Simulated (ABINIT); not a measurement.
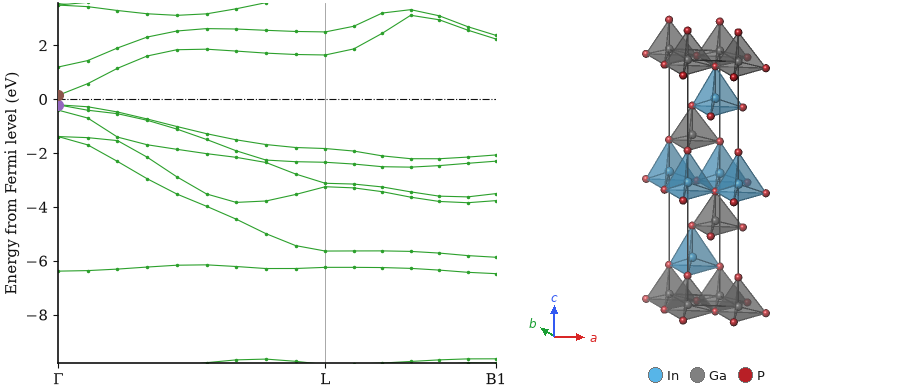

Band structure of InGaP2, space group R3m, 4 atoms in the primitive cell (a = 4.055 Å, c = 19.903 Å (hexagonal axes)), beside the structure. Computed with ABINIT 10.8.3 (patched build): LDA, JTH PAW LDA v2.0, no spin polarisation, no spin-orbit coupling, 8×8×8 k mesh, 599 eV cutoff, Fermi-Dirac smearing of 0.05 eV. Energies are counted from the Fermi level.

A semiconductor. The gap along this path is 0.35 eV and direct: both edges lie at Γ. Two bands meet at the valence-band top at Γ: it is doubly degenerate (spin aside). The next level lies only 0.20 eV lower. The top valence band spans 2.0 eV and the lowest conduction band 3.0 eV. The direct gaps are 4.30 eV at B1, 3.47 eV at L and 0.35 eV at Γ.

Spin-orbit coupling is left out, which matters for In. LDA, GGA and most meta-GGA functionals understate gaps. The cell is at −4 GPa in this functional. The cell comes from a database of computed structures, and whether it is the stable form of this composition wasn't checked. In reduced coordinates of the cell that was run, L is (0.5, 0, 0) and B1 is (0.5, 0.187, −0.187).

The LDA band structure behind this (4 atoms in its input) took 11 min (wall time) on one thread of Intel Xeon Platinum 8259CL (Skylake/Cascade Lake). The command was `abinit run.abi > log 2>&1`. The host was shared with other jobs, which can slow a run.
